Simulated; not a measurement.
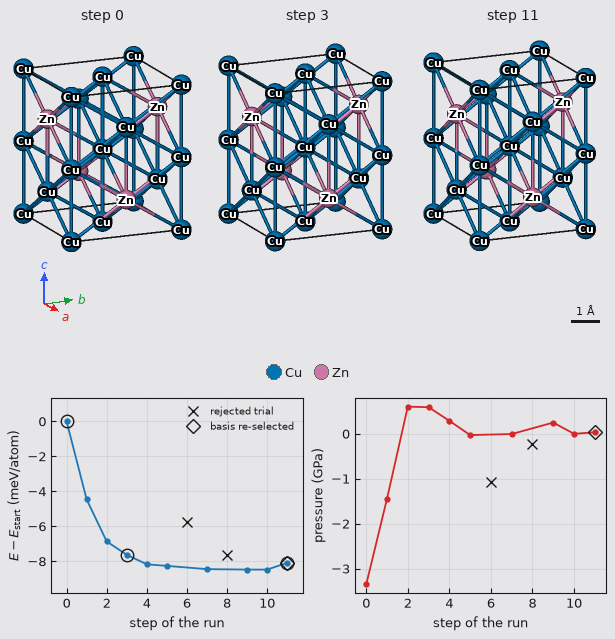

Frames of a relaxation of solid ZnCu₃ (set up in I4/mmm), marked on the history of the run. A ball-and-stick model of the conventional cell (2 times the calculation's cell), seen slightly off an axis. Lengths and directions refer to the drawn axes.

Case: 1 of 4 Cu sites taken by Zn, cell and atoms relaxed.

The calculation used an electronic-structure code, DFT PBE, scalar-relativistic, plane waves, PAW.

The input:
```yaml
crystal:
  lattice:
    - [-3.0762829238, 0.0, 2.7204903173]
    - [0.0, 3.0762829238, -2.7204903173]
    - [0.0, -3.0762829238, -2.7204903173]
  atoms:
    - { symbol: Cu, position: [0.5, 0.25, 0.75] }
    - { symbol: Cu, position: [0.0, 0.5, 0.5] }
    - { symbol: Zn, position: [0.5, 0.75, 0.25] }
    - { symbol: Cu, position: [0.0, 0.0, 0.0] }
basis:
  ecutwfc: 420
kpoints:
  mp_grid: { grid: [14, 14, 14] }
hamiltonian:
  xc: pbe
scf:
  occupations: { method: gaussian, width: 0.1 }
output:
  forces: true
  stress: true
  eigenvalues: true
relax:
  adjacent_minimum: "off"
  f_tol: 0.015
  max_steps: 60
  cell: { stress_tol: 0.15 }
```

Launched with:
```bash
dft run input.yaml --threads 1 --pin off --max-ram 2560MiB --backend cpu --events-out ev --progress --plain --runs-dir out
```

What happens along the run?

Answer. Over 8 accepted moves (11 points after the start) the energy falls by 8.1 meV per atom. All forces vanish by symmetry, so only the cell relaxes. The pressure goes from −3.35 to 0.04 GPa. The line search rejected the trial steps at points 6, 8 of the run, counted from 0. The SCF was repeated once at an unchanged geometry on a basis and grid sized afresh for the cell, which shifted the energy by 0.4 meV per atom at most. The atoms keep their places relative to the cell (all moves are under 0.005 Å). The volume changes by −3.1 %, with a = b 4.351 → 4.196 Å (−3.6 %), c 5.441 → 5.669 Å (+4.2 %). Some distances before and after: Cu2–Cu4 2.720 → 2.835 Å, Cu1–Zn3 2.720 → 2.835 Å, Cu2–Zn3 2.566 → 2.532 Å, Cu1–Cu2 2.566 → 2.532 Å. The space group stays I4/mmm (No. 139). Energy changes below include the shifts from bases selected anew. From step 0 to 3: volume −3.5 %, energy −7.6 meV per atom. From step 3 to 11: volume +0.4 %, energy −0.5 meV per atom.

Cost: the PBE cell relaxation behind this (4 atoms in its input) took 3 min of wall time on one thread of Intel Xeon 6975P-C (Granite Rapids), with a peak memory of 0.69 GiB. The host was shared with other jobs. The program was a development build.
